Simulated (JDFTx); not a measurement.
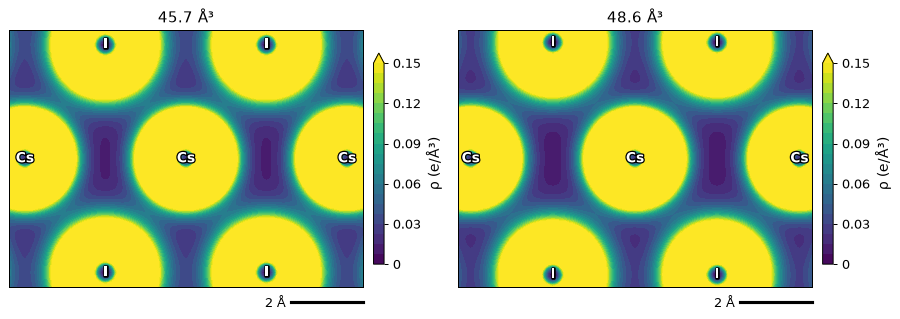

CsI. The valence electron density of cells scaled evenly to different volumes (given per atom above each panel), on the (101) plane of each (indices in the axes of the cell below), at one length scale and on one colour scale.

Method: Kohn-Sham DFT of a periodic cell, PBEsol, PseudoDojo-SR-PBEsol-0.4.1-standard (JDFTx).

The largest cell:

```
Cs I
1.0
     4.59694    0.00000    0.00000
     0.00000    4.59694    0.00000
     0.00000    0.00000    4.59694
Cs I
1 1
Direct
  0.00000 0.00000 0.00000
  0.50000 0.50000 0.50000
```

| volume (Å³/atom) | Cs–I contact in the plane (Å) | ρ at its midpoint (e/Å³) | pressure (GPa) | gap on the mesh (eV) | 
| --- | --- | --- | --- | --- |
| 45.71 | 3.901 | 0.062 | 0.0 | 3.85 | 
| 46.67 | 3.928 | ? | ? | ? | 
| 48.57 | 3.981 | 0.055 | −0.7 | 3.65 | 

**Estimate the missing row, and compare with the calculation.**

Over the known rows ln ρ falls by 1.50 per Å of Cs–I distance (the line through the two), which gives 0.060 e/Å³ at 3.928 Å; the calculation gives 0.060 e/Å³. For the pressure, a straight line in volume between the neighbouring rows gives −0.2 GPa; the calculation gives −0.2. For the gap on the mesh, a straight line in volume between the neighbouring rows gives 3.78 eV; the calculation gives 3.78.

Time and hardware: 3 timed runs behind this (PBEsol equation of state; inputs of 2 atoms) took 97 s to 1.8 min of wall time each, on one thread of Intel Xeon 6975P-C (Granite Rapids). Launch command: `jdftx -c 1 -i CsI.in -o CsI.out`. The hosts were shared with other jobs.
